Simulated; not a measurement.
The cell of K$_{2}$PdBr$_{4}$ (P4/mmm). Source of the atomic positions: the geometry relaxed with the program, DFT PBEsol, scalar-relativistic, plane waves, PAW.

```cif
data_structure
_symmetry_space_group_name_H-M 'P 1'
_symmetry_Int_Tables_number 1
_cell_length_a 7.3424
_cell_length_b 7.3424
_cell_length_c 4.2955
_cell_angle_alpha 90.000
_cell_angle_beta 90.000
_cell_angle_gamma 90.000
_cell_volume 231.58
loop_
_atom_site_label
_atom_site_type_symbol
_atom_site_fract_x
_atom_site_fract_y
_atom_site_fract_z
_atom_site_occupancy
K1 K 0.50000 0.00000 0.50000 1
K2 K 0.00000 0.50000 0.50000 1
Pd1 Pd 0.00000 0.00000 0.00000 1
Br1 Br 0.23421 0.23421 0.00000 1
Br2 Br 0.76579 0.23421 0.00000 1
Br3 Br 0.76579 0.76579 0.00000 1
Br4 Br 0.23421 0.76579 0.00000 1
```

At each point the valence sum V of a K+ ion is computed from the anions within 5 Å (s = exp((R0 − d)/b), R0 fitted to published crystal structures with b = 0.37 Å; R0: K+–Br 2.661 Å). Points too close to the other cations are excluded (2.7 Å from Pd). The other K+ ions are ignored. This is an empirical screen for pathways, not an energy calculation.

### Along which directions could K+ move by this screen (counting the regions that come within 0.6 Å of a K site)?

No path opens below 0.7 v.u. These are grid estimates, good to about 0.1 v.u.

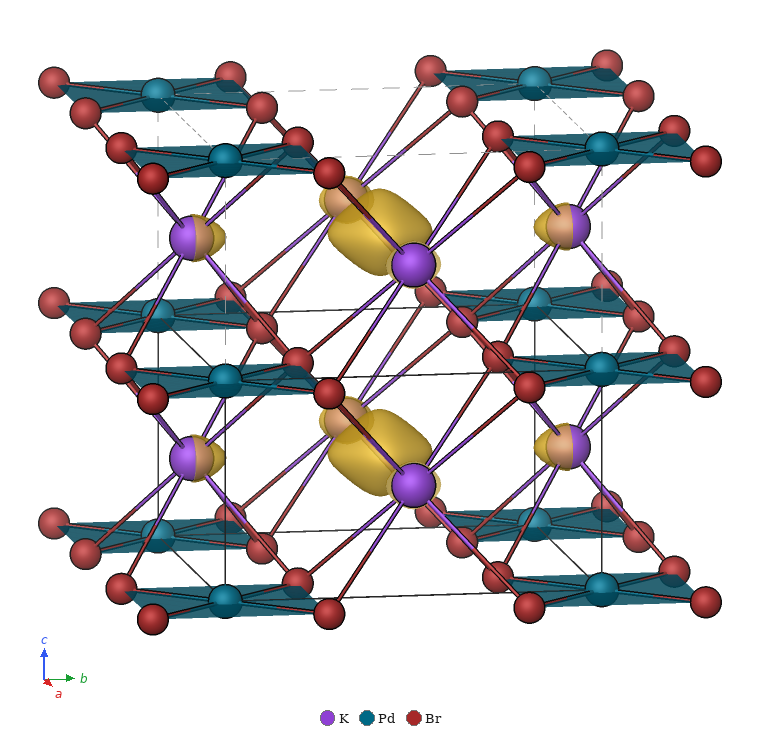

Bond-valence mismatch map for K+ in K$_{2}$PdBr$_{4}$ (P4/mmm, No. 123): the yellow surface encloses the points where |V − 1| < 0.5 v.u. (1×1×2 cells, view slightly off an axis). Pale faces close the region where the drawn box cuts it.

### What is the valence sum at the K sites themselves?

1.17 v.u., against the formal 1.

Time and hardware: the PBEsol cell relaxation behind this (7 atoms in its input) took 27 s (wall time) on 2 threads of Arm Neoverse V2, with a peak memory of 0.56 GiB. The command was `dft run input.yaml --threads 2 --pin off --max-ram 5120MiB --backend cpu --events-out ev --progress --plain --runs-dir out`. The host was shared with other jobs. The program was a development build.
